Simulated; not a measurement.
**Geometry relaxation of Ta12N (part 2 of 2)**

Ta12N (slab, 13 atoms in the cell); DFT PBE, scalar-relativistic, plane waves, PAW, PAW set soft_1, no spin polarisation; cutoff 420 eV, 6×6×1 k-mesh, Gaussian smearing of 0.1 eV. The structure derives from an entry of the Crystallography Open Database. The input holds or restrains some coordinates.

**Output, continued**
```
--- Forces (eV/Å), atoms counted from 1 ---
  atom   1  Ta     0.04494294    -0.02594782    -0.18387377
  atom   2  Ta    -0.00000000     0.05189564    -0.18387377
  atom   3  Ta    -0.04494294    -0.02594782    -0.18387377
  atom   4  Ta    -0.00000000    -0.00000000    -0.29906437
  atom   5  Ta    -0.00000000    -0.00000000    -0.21184993
  atom   6  Ta    -0.08022505    -0.04631795    -0.03193997
  atom   7  Ta     0.00000000     0.09263591    -0.03193997
  atom   8  Ta     0.08022505    -0.04631795    -0.03193997
  atom   9  Ta     0.00000000    -0.02682527     0.81079161
  atom  10  Ta    -0.02323136     0.01341263     0.81079161
  atom  11  Ta    -0.00000000    -0.00000000    -1.26765293
  atom  12  Ta     0.02323136     0.01341263     0.81079161
  atom  13  N     -0.00000000     0.00000000    -0.00627054
  max |Σ_I F_I| component: 9.58e-5 eV/Å
--- Band table (eV; the first three rows and the last of 7) ---
  k-point 0: bands = ["-64.0907", "-64.0429", "-63.9861", "-63.9861", "-63.9683", "-63.9395", "-63.8999", "-63.8901", "-63.8901", "-63.8615", "-63.8615", "-63.8189", "-31.0196", "-30.9457", "-30.9457", "-30.9311", "-30.8857", "-30.8800", "-30.8800", "-30.8596", "-30.8421", "-30.8421", "-30.6273", "-30.5267", "-30.4898", "-30.4898", "-30.4374", "-30.3966", "-30.3966", "-30.3328", "-30.3328", "-30.3158", "-30.2644", "-30.2644", "-30.2338", "-30.1943", "-30.1943", "-30.1816", "-30.1348", "-30.1348", "-30.1256", "-30.1061", "-30.1031", "-30.1031", "-30.0708", "-30.0708", "-29.9829", "-29.9829", "-10.5783", "-3.6703", "-1.9541", "-1.2441", "-1.2441", "-1.1294", "-0.7483", "-0.3491", "-0.3491", "-0.3354", "0.0446", "0.0446", "0.0841", "0.6899", "0.6899", "0.7638", "1.1521", "1.1521", "2.1075", "2.2332", "2.2332", "2.2389", "3.2507", "3.3685", "3.3685", "3.6583", "3.7708", "3.8725", "3.8725", "3.9185", "4.1255", "4.1255", "4.3420", "4.3420", "4.3975", "4.4224", "4.4476", "4.4476", "4.6414", "4.6414", "5.1219", "5.1731", "5.1731", "5.4801", "5.4801", "5.4973", "6.1621", "6.4422", "6.4422"]
  k-point 1: bands = ["-64.0899", "-64.0390", "-63.9890", "-63.9861", "-63.9694", "-63.9370", "-63.8978", "-63.8928", "-63.8901", "-63.8636", "-63.8615", "-63.8196", "-30.9837", "-30.9186", "-30.9112", "-30.9027", "-30.8640", "-30.8557", "-30.8476", "-30.8297", "-30.8157", "-30.7980", "-30.6270", "-30.5463", "-30.5117", "-30.5049", "-30.4303", "-30.3911", "-30.3893", "-30.3568", "-30.3421", "-30.3170", "-30.3040", "-30.2845", "-30.2423", "-30.1973", "-30.1788", "-30.1784", "-30.1603", "-30.1566", "-30.1538", "-30.1400", "-30.1223", "-30.1174", "-30.0830", "-30.0725", "-30.0328", "-29.9923", "-10.5493", "-3.4473", "-1.7851", "-1.2375", "-1.1200", "-0.9289", "-0.6101", "-0.3774", "-0.1808", "-0.1654", "0.1110", "0.2100", "0.2994", "0.7989", "0.8459", "0.9123", "1.2001", "1.2469", "2.1355", "2.1867", "2.2601", "2.3053", "3.1442", "3.3615", "3.3766", "3.5052", "3.5871", "3.6517", "3.6567", "3.7550", "3.9102", "4.1996", "4.2433", "4.2460", "4.3026", "4.3465", "4.4186", "4.4537", "4.4847", "4.6715", "4.8006", "4.8543", "5.0181", "5.1523", "5.2998", "5.3494", "5.9565", "6.1163", "6.3900"]
  k-point 2: bands = ["-64.0882", "-64.0282", "-63.9983", "-63.9861", "-63.9710", "-63.9305", "-63.9023", "-63.8902", "-63.8895", "-63.8694", "-63.8615", "-63.8209", "-30.8998", "-30.8602", "-30.8513", "-30.8133", "-30.7994", "-30.7994", "-30.7738", "-30.7578", "-30.7514", "-30.6723", "-30.6309", "-30.5776", "-30.5506", "-30.5494", "-30.4339", "-30.4119", "-30.3990", "-30.3817", "-30.3744", "-30.3545", "-30.3423", "-30.3231", "-30.2845", "-30.2723", "-30.2359", "-30.2340", "-30.2076", "-30.1690", "-30.1676", "-30.1534", "-30.1526", "-30.1362", "-30.1178", "-30.0934", "-30.0780", "-30.0183", "-10.4912", "-2.8387", "-1.5844", "-1.1119", "-0.8371", "-0.6544", "-0.4963", "-0.0994", "0.2000", "0.2447", "0.3377", "0.5542", "0.7305", "1.0427", "1.2605", "1.3528", "1.4260", "1.5867", "2.0148", "2.2649", "2.3038", "2.3882", "2.7565", "2.9057", "2.9167", "2.9927", "3.2145", "3.3180", "3.5921", "3.6006", "3.6616", "3.7436", "3.7790", "3.8536", "3.8971", "4.0068", "4.0936", "4.1613", "4.3732", "4.5410", "4.7065", "4.7223", "4.8246", "5.0026", "5.1606", "5.4564", "5.7217", "5.7756", "6.2302"]
  k-point 6: bands = ["-64.0870", "-64.0092", "-64.0088", "-63.9968", "-63.9691", "-63.9170", "-63.9162", "-63.8924", "-63.8776", "-63.8760", "-63.8647", "-63.8216", "-30.7990", "-30.7726", "-30.7686", "-30.7539", "-30.7340", "-30.7271", "-30.6884", "-30.6688", "-30.6588", "-30.6444", "-30.6126", "-30.6052", "-30.5682", "-30.5449", "-30.5408", "-30.5285", "-30.5159", "-30.4957", "-30.3805", "-30.3567", "-30.3454", "-30.3312", "-30.3239", "-30.2714", "-30.2558", "-30.2558", "-30.2190", "-30.2078", "-30.2055", "-30.1781", "-30.1495", "-30.1486", "-30.1480", "-30.1061", "-30.0959", "-30.0735", "-10.4472", "-1.8412", "-1.4407", "-1.3628", "-0.7634", "-0.6742", "-0.2577", "0.1726", "0.2814", "0.6299", "1.2683", "1.2797", "1.2914", "1.3299", "1.5399", "1.6590", "1.9584", "1.9724", "1.9915", "2.0105", "2.0266", "2.2048", "2.2071", "2.3687", "2.5013", "2.5172", "2.6983", "2.9453", "2.9809", "3.0255", "3.0545", "3.2143", "3.3617", "3.4185", "3.5185", "3.6310", "4.0989", "4.3904", "4.4151", "4.5744", "4.7504", "4.8934", "4.9917", "5.1381", "5.2161", "5.4103", "5.7240", "5.8603", "6.0899"]
--- Relaxed structure (4 steps of the walk, 4 accepted, 0 SCFs on fresh bases) ---
  F+E_penalty+E_count = -119573.33889673 eV   max|allowed force component| = 6.271e-3 eV/Å
  atoms:
    - { symbol: Ta, position: [0.3333333333333333, 0.16666666666666666, 0.1969707656] }
    - { symbol: Ta, position: [0.3333333333333333, 0.6666666666666666, 0.1969707656] }
    - { symbol: Ta, position: [0.8333333333333335, 0.16666666666666666, 0.1969707656] }
    - { symbol: Ta, position: [0.8333333333333335, 0.6666666666666666, 0.1969707656] }
    - { symbol: Ta, position: [0.16666666666666669, 0.33333333333333337, 0.31532614480000004] }
    - { symbol: Ta, position: [0.16666666666666657, 0.8333333333333331, 0.31532614480000004] }
    - { symbol: Ta, position: [0.6666666666666667, 0.3333333333333333, 0.31532614480000004] }
    - { symbol: Ta, position: [0.6666666666666667, 0.8333333333333331, 0.31532614480000004] }
    - { symbol: Ta, position: [-1.040149775948204e-18, -1.2810265668969289e-17, 0.433709049] }
    - { symbol: Ta, position: [-5.551115123125783e-17, 0.5, 0.433709049] }
    - { symbol: Ta, position: [0.5, -1.2810265668969289e-17, 0.433709049] }
    - { symbol: Ta, position: [0.49999999999999994, 0.5, 0.433709049] }
    - { symbol: N, position: [0.16666666666666669, 0.33333333333333337, 0.4841704758674568] }
```

**Trajectory as extended XYZ (Å, eV, eV/Å), 4 frames, from step=1 to step=4**
```
13
Lattice="5.9724 0.0000 0.0000 -2.9862 5.1722 0.0000 0.0000 0.0000 20.3076" Properties=species:S:1:pos:R:3:forces:R:3 step=1 energy=-119573.12189
Ta    1.4931    0.8620    4.0000    0.0467  -0.0269  -0.1608
Ta    0.0000    3.4481    4.0000    0.0000   0.0539  -0.1608
Ta    4.4793    0.8620    4.0000   -0.0467  -0.0269  -0.1608
Ta    2.9862    3.4481    4.0000    0.0000   0.0000  -0.2926
Ta    0.0000    1.7241    6.4035    0.0000   0.0000   0.0258
Ta   -1.4931    4.3102    6.4035   -0.0920  -0.0531  -0.0104
Ta    2.9862    1.7241    6.4035    0.0000   0.1062  -0.0104
Ta    1.4931    4.3102    6.4035    0.0920  -0.0531  -0.0104
Ta    0.0000    0.0000    8.8076    0.0000   0.8241   1.4642
Ta   -1.4931    2.5861    8.8076    0.7137  -0.4120   1.4642
Ta    2.9862    0.0000    8.8076    0.0000   0.0000  -1.2128
Ta    1.4931    2.5861    8.8076   -0.7137  -0.4120   1.4642
N     0.0000    1.7241   10.0076    0.0000   0.0000  -2.4015
13
Lattice="5.9724 0.0000 0.0000 -2.9862 5.1722 0.0000 0.0000 0.0000 20.3076" Properties=species:S:1:pos:R:3:forces:R:3 step=2 energy=-119573.33549
Ta    1.4931    0.8620    4.0000    0.0458  -0.0264  -0.1808
Ta    0.0000    3.4481    4.0000    0.0000   0.0529  -0.1808
Ta    4.4793    0.8620    4.0000   -0.0458  -0.0264  -0.1808
Ta    2.9862    3.4481    4.0000    0.0000   0.0000  -0.2995
Ta    0.0000    1.7241    6.4035    0.0000   0.0000  -0.1779
Ta   -1.4931    4.3102    6.4035   -0.0827  -0.0478  -0.0295
Ta    2.9862    1.7241    6.4035    0.0000   0.0955  -0.0295
Ta    1.4931    4.3102    6.4035    0.0827  -0.0478  -0.0295
Ta    0.0000    0.0000    8.8076    0.0000   0.1044   0.8962
Ta   -1.4931    2.5861    8.8076    0.0904  -0.0522   0.8962
Ta    2.9862    0.0000    8.8076    0.0000   0.0000  -1.2653
Ta    1.4931    2.5861    8.8076   -0.0904  -0.0522   0.8962
N     0.0000    1.7241    9.8535    0.0000   0.0000  -0.3133
13
Lattice="5.9724 0.0000 0.0000 -2.9862 5.1722 0.0000 0.0000 0.0000 20.3076" Properties=species:S:1:pos:R:3:forces:R:3 step=3 energy=-119573.33890
Ta    1.4931    0.8620    4.0000    0.0449  -0.0259  -0.1839
Ta    0.0000    3.4481    4.0000    0.0000   0.0519  -0.1839
Ta    4.4793    0.8620    4.0000   -0.0449  -0.0259  -0.1839
Ta    2.9862    3.4481    4.0000    0.0000   0.0000  -0.2991
Ta    0.0000    1.7241    6.4035    0.0000   0.0000  -0.2120
Ta   -1.4931    4.3102    6.4035   -0.0802  -0.0463  -0.0319
Ta    2.9862    1.7241    6.4035    0.0000   0.0926  -0.0319
Ta    1.4931    4.3102    6.4035    0.0802  -0.0463  -0.0319
Ta    0.0000    0.0000    8.8076    0.0000  -0.0271   0.8109
Ta   -1.4931    2.5861    8.8076   -0.0234   0.0135   0.8109
Ta    2.9862    0.0000    8.8076    0.0000   0.0000  -1.2676
Ta    1.4931    2.5861    8.8076    0.0234   0.0135   0.8109
N     0.0000    1.7241    9.8323    0.0000   0.0000  -0.0061
13
Lattice="5.9724 0.0000 0.0000 -2.9862 5.1722 0.0000 0.0000 0.0000 20.3076" Properties=species:S:1:pos:R:3:forces:R:3 step=4 energy=-119573.33890
Ta    1.4931    0.8620    4.0000    0.0449  -0.0259  -0.1839
Ta    0.0000    3.4481    4.0000    0.0000   0.0519  -0.1839
Ta    4.4793    0.8620    4.0000   -0.0449  -0.0259  -0.1839
Ta    2.9862    3.4481    4.0000    0.0000   0.0000  -0.2991
Ta    0.0000    1.7241    6.4035    0.0000   0.0000  -0.2119
Ta   -1.4931    4.3102    6.4035   -0.0802  -0.0463  -0.0319
Ta    2.9862    1.7241    6.4035    0.0000   0.0926  -0.0319
Ta    1.4931    4.3102    6.4035    0.0802  -0.0463  -0.0319
Ta    0.0000    0.0000    8.8076    0.0000  -0.0268   0.8108
Ta   -1.4931    2.5861    8.8076   -0.0232   0.0134   0.8108
Ta    2.9862    0.0000    8.8076    0.0000   0.0000  -1.2677
Ta    1.4931    2.5861    8.8076    0.0232   0.0134   0.8108
N     0.0000    1.7241    9.8323    0.0000   0.0000  -0.0063
```

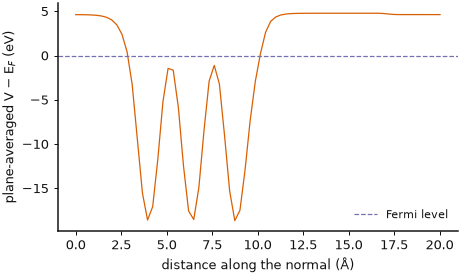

Plane average of the electrostatic potential energy of an electron across the cell, from the Fermi level. The vacuum level lies 4.78 eV above the Fermi level on the upper side and 4.62 eV on the lower.

This output came from the following input.

**The input**
```yaml
crystal:
  lattice:
    - [5.9723607034, 0.0, 0.0]
    - [-2.9861803517, 5.1722160897, 0.0]
    - [0.0, 0.0, 20.3075821353]
  atoms:
    - { symbol: Ta, position: [0.3333333333, 0.1666666667, 0.1969707656] }
    - { symbol: Ta, position: [0.3333333333, 0.6666666667, 0.1969707656] }
    - { symbol: Ta, position: [0.8333333333, 0.1666666667, 0.1969707656] }
    - { symbol: Ta, position: [0.8333333333, 0.6666666667, 0.1969707656] }
    - { symbol: Ta, position: [0.1666666667, 0.3333333333, 0.3153261448] }
    - { symbol: Ta, position: [0.1666666667, 0.8333333333, 0.3153261448] }
    - { symbol: Ta, position: [0.6666666667, 0.3333333333, 0.3153261448] }
    - { symbol: Ta, position: [0.6666666667, 0.8333333333, 0.3153261448] }
    - { symbol: Ta, position: [0.0, 0.0, 0.433709049] }
    - { symbol: Ta, position: [0.0, 0.5, 0.433709049] }
    - { symbol: Ta, position: [0.5, 0.0, 0.433709049] }
    - { symbol: Ta, position: [0.5, 0.5, 0.433709049] }
    - { symbol: "N", position: [0.1666666667, 0.3333333333, 0.4928002787] }
basis:
  ecutwfc: 420
kpoints:
  mp_grid: { grid: [6, 6, 1] }
hamiltonian:
  xc: pbe
  pseudopotentials: { kind: paw, paw: { folder: soft_1 } }
scf:
  occupations: { method: gaussian, width: 0.1 }
output:
  forces: true
  eigenvalues: true
relax:
  adjacent_minimum: "off"
  f_tol: 0.025
  max_steps: 16
  constraints:
    - { sites: [0, 1, 2, 3, 4, 5, 6, 7, 8, 9, 10, 11] }
    - { sites: [12], fix: xy }
efield:
  axis: 3
  dipole_correction: true
  ramp_width: 0.04
```

Launch command:
```bash
dft run input.yaml --threads 4 --pin off --max-ram 12288MiB --backend cpu --events-out ev --progress --plain --runs-dir out
```

**Results in brief**

| quantity | value |
| --- | --- |
| outcome | converged under the restraints of the input |
| electrons treated | 161 |
| free energy | −119573.3389 eV |
| work function, top face | 4.78 eV |
| work function, bottom face | 4.62 eV |
| Fermi energy | 3.750 eV |
| gap on the k-point mesh | none (metallic) |
| final volume | 627.31 Å³ |
| work function (upper face) | 4.78 eV |
| largest force (length of the vector) at the end, held atoms and coordinates included | 1.268 eV/Å |
| hardware | 4 threads of Arm Neoverse V2, 24 GiB of memory available, shared host |
| wall time | 35 s (CPU time 2.3 min) |
| peak memory | 1.5 GiB |

**Remarks**

Spin–orbit coupling is left out, which matters for Ta. The cell holds an odd number of electrons but the run has no spin polarisation.
